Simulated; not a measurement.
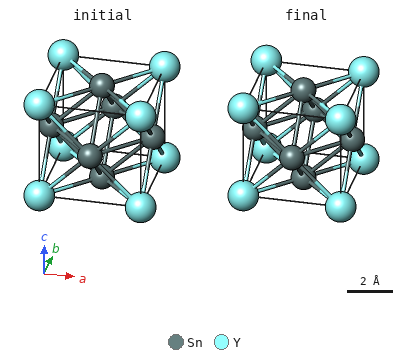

The structure of solid YSn₃ (set up in Pm-3m) before (left) and after (right) a relaxation, at one scale.

A ball-and-stick model of the cell of the calculation, seen from a free direction.

The run lets cell and atoms move.

The calculation used an electronic-structure code, Kohn-Sham DFT of a periodic cell, r2SCAN, built-in PAW.

Input file:
```yaml
crystal:
  lattice:
    - [4.70032975, 0.0, 0.0]
    - [0.0, 4.70032975, 0.0]
    - [0.0, 0.0, 4.70032975]
  atoms:
    - { symbol: Sn, position: [0.0, 0.5, 0.5] }
    - { symbol: Sn, position: [0.5, 0.0, 0.5] }
    - { symbol: Sn, position: [0.5, 0.5, 0.0] }
    - { symbol: "Y", position: [0.0, 0.0, 0.0] }
hamiltonian:
  xc: r2scan
  pseudopotentials: { kind: paw }
kpoints:
  mp_grid: { grid: [6, 6, 6] }
scf:
  occupations: { method: fermi_dirac, width: 0.05 }
output:
  forces: true
  stress: true
  eigenvalues: true
relax:
  f_tol: 0.01
  max_steps: 40
  cell: { stress_tol: 0.05, p_target: 10.0 }
```

Launched with:
```bash
dft run input.yaml --threads 2 --pin off --max-ram 5632MiB --backend cpu --events-out ev --progress --plain --runs-dir out
```

Question: What changed between the two?

Answer: No atom moves by more than 0.005 Å relative to the cell. The drawn cell changes as follows: a = b = c 4.700 → 4.515 Å (−4.0 %); the volume changes by −11.4 %. Near-neighbour distances that change, for instance: Sn–Y 3.324 → 3.192 Å, Sn–Sn 3.324 → 3.192 Å. The space group stays Pm-3m (No. 221). After 3 accepted moves (4 points after the start) the energy has risen by 0.330 eV per cell of the calculation. With the target pressure of 10 GPa, the enthalpy E + pV changes by −0.408 eV per cell of the calculation. All forces vanish by symmetry, so only the cell relaxes. The pressure goes from −0.01 to 9.98 GPa. The SCF was repeated once at an unchanged geometry on a basis and grid sized afresh for the cell, which shifted the energy by 0.6 meV per cell of the calculation at most.

Time and hardware: the r2SCAN cell relaxation behind this (4 atoms in its input) needed 28 s (wall time) on 2 threads of Arm Neoverse V1, with a peak memory of 0.61 GiB. The host was shared, and the program was a development build.
